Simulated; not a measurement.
Al24As23Se (cell charge +1, with a compensating background) (cell with a defect)

Input file:

```
crystal:
  lattice:
    - [4.0416538597, 7.0003498317, 6.6411715163]
    - [-8.0833077195, 0.0, 6.6411715163]
    - [4.0416538597, -7.0003498317, 6.6411715163]
  atoms:
    - { symbol: Al, position: [0.1617463108, 0.4950796441, 0.3284129774] }
    - { symbol: Al, position: [0.5006909646, 0.8340242979, 0.6673576312] }
    - { symbol: Al, position: [0.332702349, 0.6671554071, -0.0008734318] }
    - { symbol: Al, position: [0.3338220737, 0.1657932349, 0.4993690157] }
    - { symbol: Al, position: [0.1664247764, 0.0006365984, 0.8336310617] }
    - { symbol: Al, position: [0.5010614968, 0.3328353684, 0.1662208835] }
    - { symbol: Al, position: [0.8324599016, 0.6660356823, 0.5004887404] }
    - { symbol: Al, position: [0.6669643951, 0.4997581097, 0.8339699317] }
    - { symbol: Al, position: [-0.0004457832, 0.8343948302, 0.1661687017] }
    - { symbol: Al, position: [0.667303265, 0.0002977284, 0.333091443] }
    - { symbol: Al, position: [-0.000497965, 0.3328875502, 0.6677281635] }
    - { symbol: Al, position: [0.8335221429, 0.1668554762, 0.0001888096] }
    - { symbol: Al, position: [0.3348429087, 0.4946486947, 0.6748834629] }
    - { symbol: Al, position: [0.6671744766, 0.8333277166, 0.0008501274] }
    - { symbol: Al, position: [0.5082167962, 0.668176242, 0.327982028] }
    - { symbol: Al, position: [0.4999943833, 0.167516794, 0.8338411433] }
    - { symbol: Al, position: [0.3342074587, 0.0014061155, 0.1660786063] }
    - { symbol: Al, position: [0.6680727822, 0.3327452729, 0.5008741254] }
    - { symbol: Al, position: [-0.0005880604, 0.6675407921, 0.8347394488] }
    - { symbol: Al, position: [0.8334576242, 0.5007565012, 0.1669185594] }
    - { symbol: Al, position: [0.1613153614, 0.8415501296, 0.5015095754] }
    - { symbol: Al, position: [0.8341834607, 0.0005078099, 0.66666105] }
    - { symbol: Al, position: [0.1674231679, 0.333585226, 0.0001242908] }
    - { symbol: Al, position: [0.0002518927, 0.1667909575, 0.3340898345] }
    - { symbol: Se, position: [0.2918864894, 0.6252198227, 0.458553156] }
    - { symbol: As, position: [0.6254585912, 0.9587919245, 0.7921252578] }
    - { symbol: As, position: [0.4572525805, 0.7922924129, 0.1241213009] }
    - { symbol: As, position: [0.4589590795, 0.2907879675, 0.6239192472] }
    - { symbol: As, position: [0.2918799367, 0.1256093568, 0.9578902765] }
    - { symbol: As, position: [0.6253730564, 0.4570599646, 0.2925796557] }
    - { symbol: As, position: [0.9574546342, 0.7905859139, 0.6256257462] }
    - { symbol: As, position: [0.7912236098, 0.6252132701, 0.9589426901] }
    - { symbol: As, position: [0.125912989, 0.9587063897, 0.2903932979] }
    - { symbol: As, position: [0.7922760234, 0.1245569431, 0.4585466034] }
    - { symbol: As, position: [0.1237266313, 0.4592463223, 0.7920397231] }
    - { symbol: As, position: [0.9589176276, 0.2922509609, 0.1255842942] }
    - { symbol: As, position: [0.4588371322, 0.6252779156, 0.7914860763] }
    - { symbol: As, position: [0.7915243986, 0.9584122736, 0.1253017235] }
    - { symbol: As, position: [0.6248194096, 0.7921704656, 0.4586112489] }
    - { symbol: As, position: [0.6250789403, 0.2919683902, 0.9581910652] }
    - { symbol: As, position: [0.4591033975, 0.125211049, 0.2916630429] }
    - { symbol: As, position: [0.7918777157, 0.4583297096, 0.6257700641] }
    - { symbol: As, position: [0.1249963763, 0.7924367308, 0.9585443823] }
    - { symbol: As, position: [0.9574641694, 0.627006743, 0.2920846495] }
    - { symbol: As, position: [0.2919445823, 0.9581527429, 0.6255037989] }
    - { symbol: As, position: [0.9586350569, 0.1248577319, 0.791745607] }
    - { symbol: As, position: [0.2936734097, 0.4587513162, 0.1241308361] }
    - { symbol: As, position: [0.1254179829, 0.2907975027, 0.4603400764] }
  host:
    lattice:
      - [4.0416538597, 0.0, 0.0]
      - [-2.0208269299, 3.5001749158, 0.0]
      - [0.0, 0.0, 6.6411715163]
    atoms:
      - { symbol: Al, position: [0.3333333333, 0.6666666667, 0.0006951204] }
      - { symbol: Al, position: [0.6666666667, 0.3333333333, 0.5006951204] }
      - { symbol: As, position: [0.3333333333, 0.6666666667, 0.3753048796] }
      - { symbol: As, position: [0.6666666667, 0.3333333333, 0.8753048796] }
total_charge: 1
basis:
  ecutwfc: 420
  xc_grid: 2
kpoints:
  mp_grid: { grid: [2, 2, 2], shift: [0.0, 0.0, 0.0] }
hamiltonian:
  xc: pbe
scf:
  occupations: { method: gaussian, width: 0.01 }
output:
  forces: true
  stress: false
  eigenvalues: true
  charged_corrections:
    defect_position: [0.29176829, 0.62510163, 0.45843496]
    epsilon: [[11.246, 0.0, 0.0], [0.0, 11.246, 0.0], [0.0, 0.0, 12.0316]]
  write_density: true
  write_potential: true
  elf: true
  volumetric_format: npy
relax:
  adjacent_minimum: "off"
  f_tol: 0.025
  max_steps: 45
```

Launched as:

```sh
dft run input.yaml --threads 4 --pin off --max-ram 8192MiB --backend cpu --events-out ev --progress --plain --runs-dir out
```

The fields are those of the relaxed geometry.

The calculation used DFT PBE, scalar-relativistic, plane waves, PAW.

In a PAW calculation such maps are meaningful between the atoms, not at the nuclei.

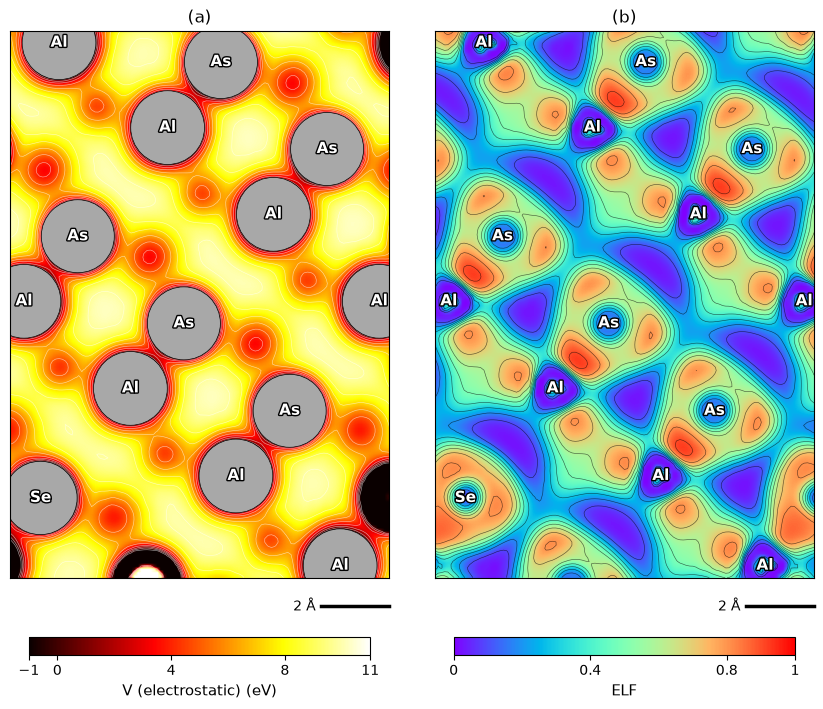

Figure 1. (a) electrostatic potential (local pseudopotential plus Hartree) felt by an electron; (b) ELF on the (11̄0) plane of the calculation cell. Grey discs cover the atomic cores in the potential map.

What do the fields say about this system?

- The section cuts through Al, Se and As sites.
- Al–As (2.48 Å): the ELF peaks at about 0.90 between the atoms; localised, covalent bonding.
- Outside the cores the potential energy rises away from the atoms and is highest about 2.4 Å from the nearest atoms; its zero is arbitrary.

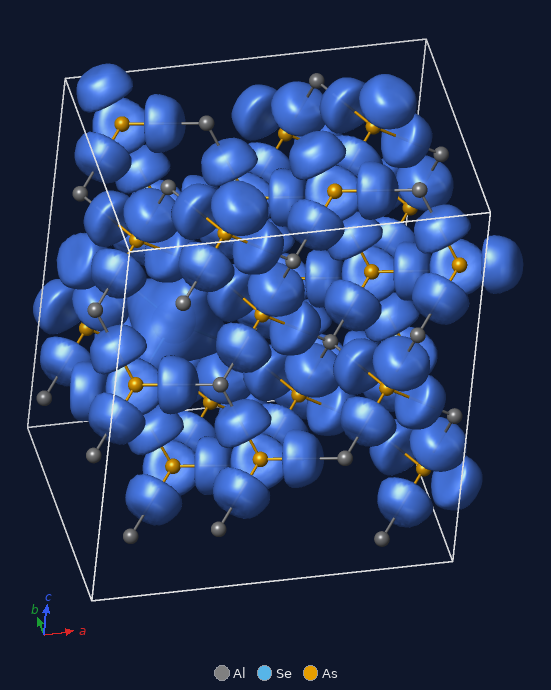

Figure 2. Isosurface of the electron localisation function at 0.7 (blue), seen at an oblique angle. Core shells and regions of very low density are left out. Sticks mark near contacts.

What do the ELF domains correspond to?

The surface consists of 92 regions between bonded Al–As atoms (shared pairs) and one region on Se in which the atom's valence shell and bonds are merged, counted in one cell of 48 atoms. Any copies at cell faces, edges or corners count once. Along the contacts the grid gives the following. Al–As (2.46 Å): the ELF peaks at about 0.95 between the atoms, as expected for a shared electron pair. Al–Se (2.57 Å): the ELF peaks at about 0.85 between the atoms, as expected for a shared but strongly polarised pair.

Does the calculation make it a metal, or give it a gap?

It is gapped, with a Kohn–Sham gap of 1.6 eV on the k-point mesh (the band edges may lie off the mesh, which would make the gap smaller).

Timing: a run of the PBE relaxation behind this (48 atoms in its input) took 65 s of wall time on 4 threads of Arm Neoverse V1, with a peak memory of 5.2 GiB. The machine was shared with other jobs. The program was a development build.
